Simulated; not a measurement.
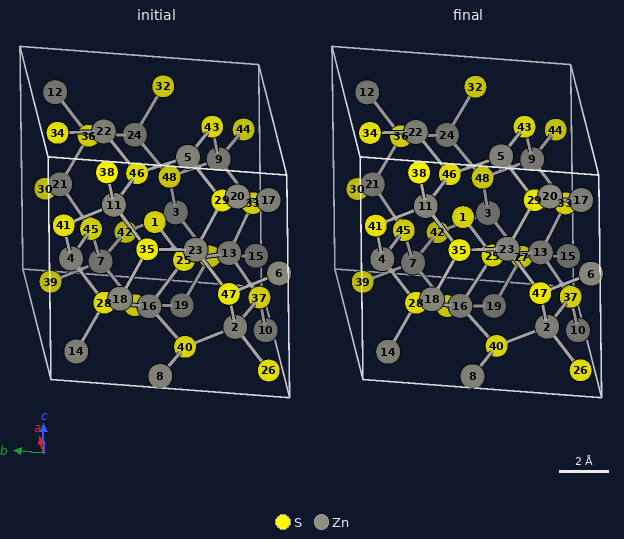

The structure of a defect cell of composition Zn₂₃S₂₅ (cell charge +1) before (left) and after (right) a relaxation, at one scale.

A ball-and-stick model of the cell of the calculation (origin shifted), seen from a free direction.

Case: S on a Zn site (b), charge +1, atoms relaxed at the host's cell.

Method: DFT PBE, scalar-relativistic, plane waves, PAW. Set-up: plane-wave cutoff 420 eV; k-point mesh 2 × 2 × 2; occupations gaussian; smearing width 0.01 eV; mesh shifted by (0.5, 0.5, 0.5); collinear spin; atoms relaxed in a fixed cell; force threshold 0.025 eV/Å; at most 45 steps.

> Summarise the run.

An S atom moves most: 0.27 Å along [1 1 1]. Largest moves by element: S 0.27 Å, Zn 0.07 Å. The lattice vectors keep their values. Near-neighbour distances that change, for instance: S–Zn 2.437 → 2.509 Å, S–Zn 2.311 → 2.355 Å, S–Zn 2.303 → 2.338 Å, S–S 2.045 → 2.070 Å. Among the angles between lasting bonds that change: S–S–Zn 102.3° → 106.8°, S–Zn–S 98.4° → 102.1°, Zn–S–Zn 115.6° → 112.0°. Over 3 geometry steps the energy falls by 0.207 eV per cell of the calculation. Largest force component: 0.64 eV/Å at the start, 0.011 eV/Å at the end.

Limits of the set-up: the cell is charged, on a uniform background, and energies carry no finite-size correction.

Time and hardware: the PBE relaxation behind this (48 atoms in its input) took 1.9 min of wall time on 4 threads of Intel Xeon 6975P-C (Granite Rapids), with a peak memory of 4.6 GiB. Command: `dft run input.yaml --threads 4 --pin off --max-ram 10240MiB --backend cpu --events-out ev --progress --plain --runs-dir out`. The machine was shared, and the program was a development build.
